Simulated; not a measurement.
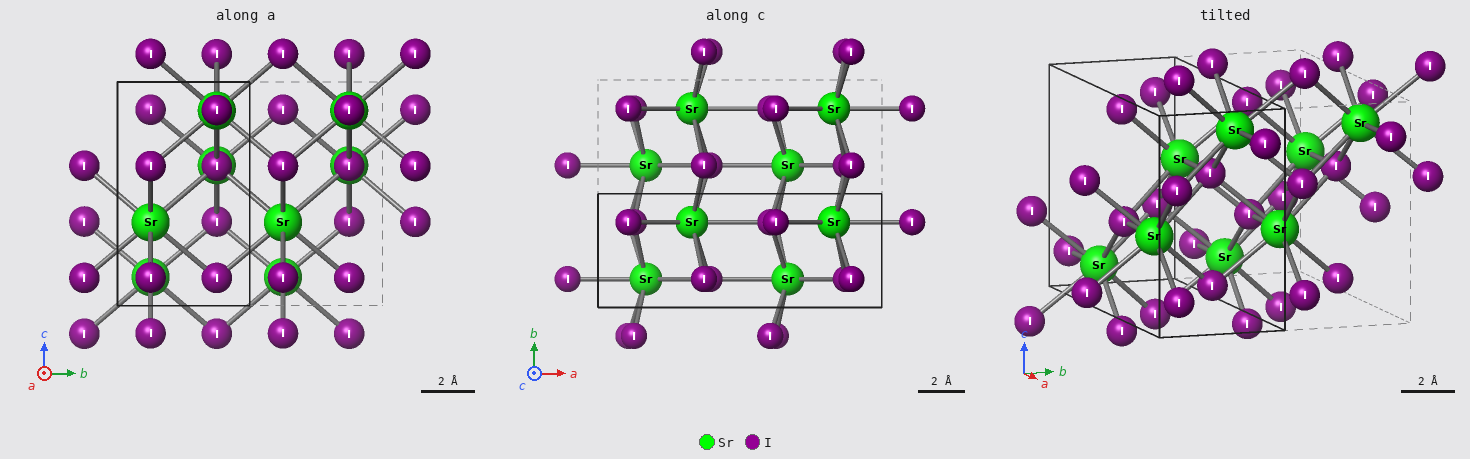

A ball-and-stick rendering, viewed along the a axis, along the c axis and slightly off an axis. The drawing covers 1×2×1 cells, and the solid lines enclose one conventional unit cell. Some atoms of the next cells are drawn as well. Cell: a = 12.572 Å, b = 5.037 Å, c = 8.507 Å, α = 90.00°, β = 90.00°, γ = 90.00°.

- The stoichiometry is SrI2.
- It is primitive orthorhombic, space group Pnma (No. 62).
- With Z = 4, the cell contains 4 Sr, 8 I.
- About every Sr there are seven I at about 3.3 to 3.5 Å. I takes two kinds of site: 4c with four Sr at about 3.4 to 3.5 Å; 4c with three Sr in a trigonal pyramidal arrangement at about 3.3 Å.
- The bonds build a three-dimensional framework.

The initial geometry was a structure listed in the Materials Project. Earlier steps of the study may have refined or changed the cell and positions. The program was used for an electronic-structure calculation on it.

Run time: a run of the calculation behind this (12 atoms in its input) needed 75 s of wall time on 8 threads of Arm Neoverse V1, with a peak memory of 3.3 GiB. The host was shared, so the time is rough. The program was a development build.
